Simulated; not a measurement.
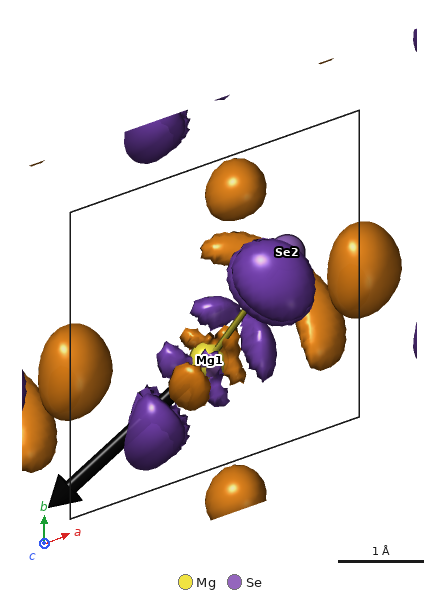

MgSe. Mg1 was moved by 0.10 Å roughly along [−2 −1 1] in the axes of the cell drawn (arrow, not to scale). Change of the density less the rigid motion of the neutral atom's own density: orange surfaces at +0.004 and purple ones at −0.004 e/Å³, in the cell of the calculation (origin moved) seen along the c axis.

Space group F-43m. The cell comes from a database of computed structures, not from a measurement.

These are results of DFT PBE, scalar-relativistic, plane waves, PAW, not measurements.

The plotted fields are those of the smooth pseudo-waves, so they aren't physical inside the PAW spheres.

How do the electrons respond beyond following the atom?

About 0.04 e is rearranged in the cell. Outside the cores the largest gain lies at the edge of the masked core of Se, and the largest loss lies there too, on other sides.

How much does the computed force on the atom change?

The force on it changes by 0.52 eV/Å along the move, against it: a stiffness of about 5.2 eV/Å² for this sublattice shift.

Cost: of two timed runs behind this (inputs of 2 atoms), the shorter needed 14 s of wall time and the longer 32 s, on one thread of Arm Neoverse V2. The hosts were shared, so the times are rough. The program was a development build.
